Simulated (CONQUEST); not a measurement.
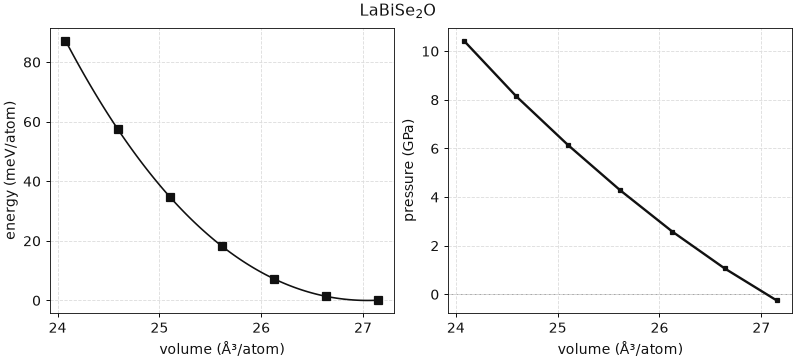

Caption: Energy and pressure against volume for LaBiSe₂O, space group P4/nmm (No. 129).

A third-order Birch–Murnaghan fit gives V0 = 27.05 Å³/atom, B0 = 70.2 GPa and B′ = 4.2. The energy falls from 87.27 meV/atom at volume 24.08 Å³/atom to 0.08 meV/atom at 27.15 Å³/atom. The pressure falls from 10.44 GPa at volume 24.08 Å³/atom to −0.25 GPa at 27.15 Å³/atom, and changes sign near 27.05 Å³/atom.

Method: DFT in numerical atomic orbitals with pseudopotentials, no spin polarisation; energies at scaled volumes of the given cell, shape and fractions fixed, counted from the fit's minimum, third-order Birch-Murnaghan fit (CONQUEST 1.3). Level: PBE.

```json
{"setting": "k mesh", "value": "7×7×2"}
{"setting": "occupations", "value": "Fermi–Dirac"}
{"setting": "smearing width", "value": "0.05 eV"}
{"setting": "potentials", "value": "PseudoDojo NC PBE"}
{"setting": "program settings", "value": "basis SZP, grid points 48,48,160"}
```

Cell as given: a = 4.154 Å, b = 4.154 Å, c = 14.844 Å, α = 90.00°, β = 90.00°, γ = 90.00°; 10 atoms.

Note: the fit and the printed pressures don't fully agree, or the minimum lies near the end of the range; small atomic basis; spin-orbit coupling left out, heavy elements; shape and atomic fractions are frozen while scaling, which makes layered, chain and framework solids too stiff.

The PBE equation of state behind this took 31 min of wall time on one thread of Intel Xeon 6975P-C (Granite Rapids). The host was shared with other jobs.
